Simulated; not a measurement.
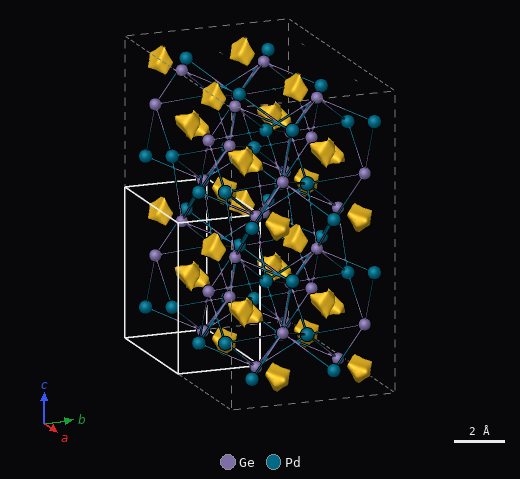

The yellow surface encloses the points that the centre of a probe sphere of radius 0.60 Å can occupy in GePd in space group Pnma, computed on a grid of about 0.12 Å (2×2×2 cells shown, view slightly off an axis; pale faces close the region where the box cuts it).

Hard-sphere model; covalent radii (Cordero): Ge 1.20 Å, Pd 1.39 Å.

The cell is taken from coordinates from a relaxation with DFT, PAW plane waves, pbe.

```cif
data_structure
_symmetry_space_group_name_H-M 'P 1'
_symmetry_Int_Tables_number 1
_cell_length_a 5.8689
_cell_length_b 3.5647
_cell_length_c 6.3442
_cell_angle_alpha 90.000
_cell_angle_beta 90.000
_cell_angle_gamma 90.000
_cell_volume 132.72
loop_
_atom_site_label
_atom_site_type_symbol
_atom_site_fract_x
_atom_site_fract_y
_atom_site_fract_z
_atom_site_occupancy
Ge1 Ge 0.18608 0.25000 0.57722 1
Ge2 Ge 0.31392 0.75000 0.07722 1
Ge3 Ge 0.68608 0.25000 0.92278 1
Ge4 Ge 0.81392 0.75000 0.42278 1
Pd1 Pd 0.00378 0.25000 0.19068 1
Pd2 Pd 0.49622 0.75000 0.69068 1
Pd3 Pd 0.50378 0.25000 0.30932 1
Pd4 Pd 0.99622 0.75000 0.80932 1
```

Is the space open to the probe made of pockets or channels?

They are isolated pockets that do not connect across cells.

What share of the cell can the probe's centre reach?

About 2.1 % of the volume (2.7 Å³ of 132.7 Å³).

Give the largest included and the largest free sphere.

The largest sphere that fits anywhere has a diameter of 1.88 Å; the largest that can travel through the crystal, about 0.8 Å.

How does the connectivity change as the probe shrinks?

Below a radius of about 0.42 Å the space forms one-dimensional channels along [100]. Below a radius of about 0.35 Å the space forms a three-dimensional network. These are grid estimates, good to about 0.05 Å.

The run behind this (8 atoms in its input) needed 2.6 min of wall time on 2 threads (processor not recorded). Command: `dft run input.yaml --threads 2 --pin off --max-ram 2560MiB --backend cpu --events-out ev --progress --plain --runs-dir out`. The program was a development build.
